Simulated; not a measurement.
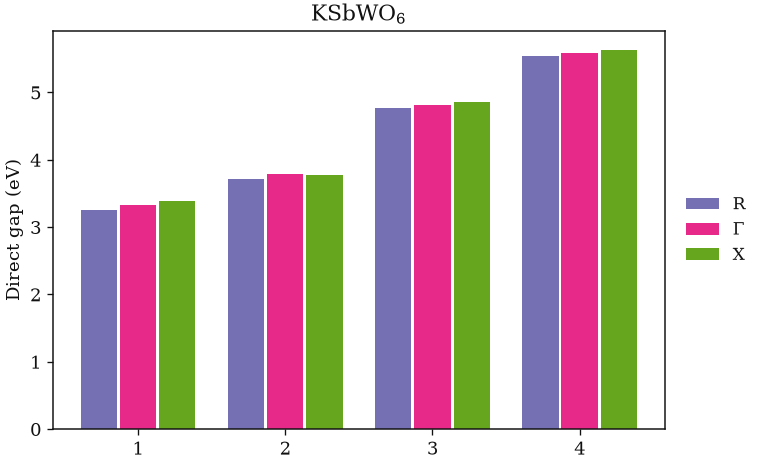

Direct gap at each named k point, by several methods on one cell of KSbWO₆, space group Ima2, 18 atoms in the primitive cell, relaxed with r2SCAN; a = 7.25 Å, b = 7.25 Å, c = 7.25 Å, α = 120.59°, β = 91.78°, γ = 117.40°. All runs are without spin-orbit coupling and carry no moments. In reduced coordinates of the cell that was run, R is (0, 0, −0.5) and X is (0.377, −0.377, −0.377). The cell is at 5 GPa in PBE. The smallest gap is indirect or lies off these points.

Which column is which method? They are PBE0, r2SCAN, HSE06 and PBE.

1 is PBE; 2 is r2SCAN; 3 is HSE06; 4 is PBE0.

| method | program | R (eV) | Γ (eV) | X (eV) |
| --- | --- | --- | --- | --- |
| PBE | unnamed code | 3.26 | 3.32 | 3.39 |
| r2SCAN | unnamed code | 3.71 | 3.79 | 3.78 |
| HSE06 | unnamed code | 4.77 | 4.81 | 4.86 |
| PBE0 | unnamed code | 5.54 | 5.58 | 5.63 |

Does HSE06 open these direct gaps by one amount over PBE?

The shifts are +1.51 eV at R, +1.49 eV at Γ and +1.47 eV at X, and at points that aren't plotted +1.51 eV (T), +1.52 eV (S), +1.50 eV (W), +1.50 eV (Z) and +1.47 eV (Y): over the named points that both runs hold, a spread of 0.05 eV on a mean of 1.50 eV, so one shift describes them well.

Settings. PBE: built-in PAW set, 6×6×6 k mesh, 420 eV cutoff, Fermi-Dirac smearing of 0.02 eV. r2SCAN: built-in PAW set, 6×6×6 k mesh, 500 eV cutoff, fixed occupations. HSE06: built-in PAW set, 4×4×4 k mesh, 420 eV cutoff, fixed occupations. PBE0: built-in PAW set, 4×4×4 k mesh, 420 eV cutoff, fixed occupations.

Spin-orbit coupling is left out, which matters for W and Sb. The cell comes from a database of computed structures, and whether it is the stable form of this composition wasn't checked. r2SCAN, HSE06 and PBE0: the PAW data sets were made with another functional. LDA, GGA and most meta-GGA functionals understate gaps. Over all k points computed the smallest gap is 2.96 eV in PBE, 3.43 eV in r2SCAN, 4.45 eV in HSE06 and 5.21 eV in PBE0, from the valence top at a point off the named ones to the conduction bottom at Γ. In reduced coordinates of the cell that was run, T is (0, −0.5, 0), S is (−0.5, 0, 0), W is (−0.25, −0.25, −0.25), Z is (−0.5, 0.5, −0.5) and Y is (−0.389, −0.389, 0.389).

Wall time of the runs with 18 atoms in the input: r2SCAN single point, 5.4 s; PBE band structure, 9.5 s; HSE06 single point, 2.1 min; PBE0 single point, 2.3 min. They ran on one NVIDIA H100 GPU, with 4 threads of AMD EPYC 7R13 (Zen 3). Each time covers all that its run computed. The hosts were shared with other jobs. The program was a development build.
